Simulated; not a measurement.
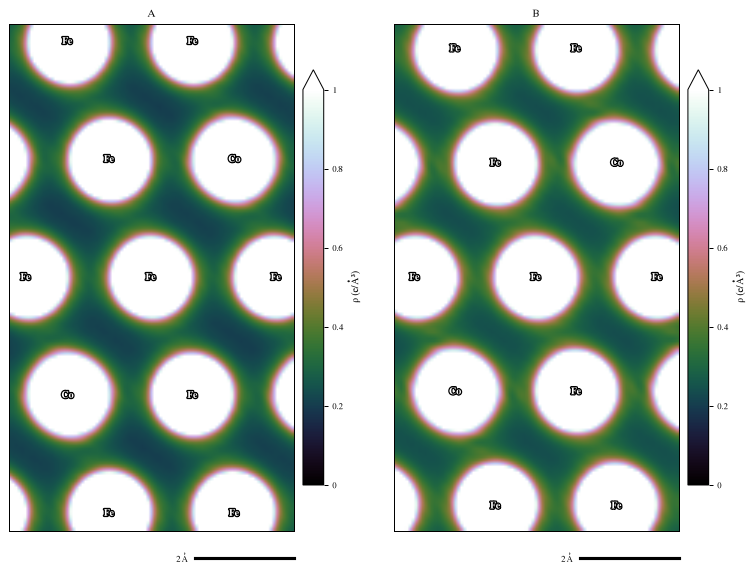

Fe5Co3. The valence charge density (pseudo) of two cells that differ in size, on the (010) plane of each (indices in the axes of the calculation cell), at one length scale and on one colour scale; one has 11.5 and the other 12.7 Å³ an atom.

Level of theory: DFT PBE, scalar-relativistic, plane waves, PAW.

In a PAW calculation such maps are meaningful between the atoms, not at the nuclei.

The larger cell:

```
CELL_PARAMETERS angstrom
-2.93897 2.93897 2.93897
2.93897 -2.93897 2.93897
2.93897 2.93897 -2.93897
ATOMIC_POSITIONS crystal
Fe 0.00000 0.00000 0.00000
Fe 0.00000 0.00000 0.50000
Fe 0.00000 0.50000 0.00000
Fe 0.50000 0.00000 0.00000
Fe 0.50000 0.50000 0.50000
Co 0.00000 0.50000 0.50000
Co 0.50000 0.50000 0.00000
Co 0.50000 0.00000 0.50000
```

The smaller cell: a = 4.931 Å, b = 4.931 Å, c = 4.931 Å, α = 109.47°, β = 109.47°, γ = 109.47°.

**Which panel shows the smaller cell, and what does the compression change?**

Panel B is the smaller cell, by 9 % in volume. From the larger cell to the smaller, the shortest Fe–Co contact goes from 2.55 to 2.47 Å, and the density at its midpoint from 0.3 to 0.37 e/Å³; Fe–Fe goes from 2.55 to 2.47 Å, and the density at its midpoint from 0.31 to 0.35 e/Å³; the pressure goes from −15 to 0.0 GPa; the largest moment (Fe) goes from 2.8 to 2.7 μB.

Wall-clock times with 8 atoms in the input: PBE single point, 87 s; PBE cell relaxation, 3.9 min. They ran on 2 threads of AMD EPYC (Zen 3). Launch command: `dft run input.yaml --threads 2 --pin off --max-ram 5120MiB --backend cpu --events-out ev --progress --plain --runs-dir out`. The times give a sense of scale, and aren't a controlled comparison. The hosts were shared, and the program was a development build.
